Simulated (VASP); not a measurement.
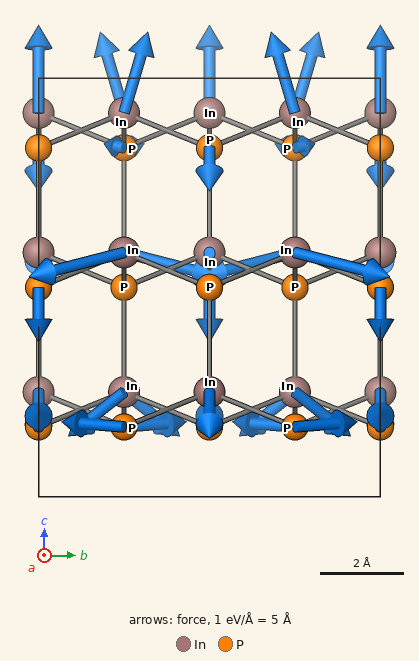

Starting geometry of a defect cell of composition In11P12 with the computed forces as blue arrows. The picture is a ball-and-stick view of the conventional cell (2 times the calculation's cell) (origin shifted), seen along the a axis. Lengths and directions refer to the drawn axes.

The run lets the atoms move in a fixed cell.

Theory: VASP, Kohn-Sham DFT of a periodic cell, PBEsol, VASP PAW PBE potentials, recommended.

Input file:
```
ALGO = Normal ; EDIFF = 1E-5
EDIFFG = -0.03 ; ENCUT = 350
GGA = PS ; IBRION = 2
ISIF = 2 ; ISMEAR = 0
ISPIN = 2 ; KPAR = 2
LASPH = True ; LCHARG = False
LORBIT = 11 ; LREAL = Auto
LWAVE = False ; MAGMOM = 0 0 0 0 0 0 0 0 0 0 0 0.5 0.5 0.5 0 0 0 0 0 0.5 0 0 0
NELECT = 204.0 ; NELM = 120
NSW = 40 ; PREC = Accurate
SIGMA = 0.03
```

Launched with:
```bash
cat potpaw_PBE.64/In_d/POTCAR potpaw_PBE.64/P/POTCAR > POTCAR
mpirun -np 4 vasp_std > vasp.out
```

**What follows when this structure is relaxed?**

It isn't relaxed: the largest force vector, on In atoms, is 0.54 eV/Å. The final displacements follow the starting forces only in part (cosine between the two patterns 0.78). Over 18 geometry steps the energy falls by 0.301 eV per cell of the calculation. Largest force component: 0.39 eV/Å at the start, 0.015 eV/Å at the end. A P atom moves most: 0.30 Å along [−1 0 −2]. By element the largest moves are P 0.30 Å, In 0.12 Å. The cell doesn't change. Among the contacts that change: In–P 2.541 → 2.580 Å, In–P 2.541 → 2.558 Å, In–P 2.541 → 2.531 Å. Among the angles between lasting bonds that change: P–In–P 109.5° → 118.3°, In–P–In 109.5° → 102.3°, In–P–In 109.5° → 115.0°.

Limits of the set-up: the periodic images lie only 8.3 Å apart, so the values are limited by the cell's size.

Cost: the PBEsol relaxation behind this (23 atoms in its input) took 42 min of wall time on 4 MPI ranks of Intel Xeon Platinum 8375C (Ice Lake). The host was shared with other jobs, which can slow a run.
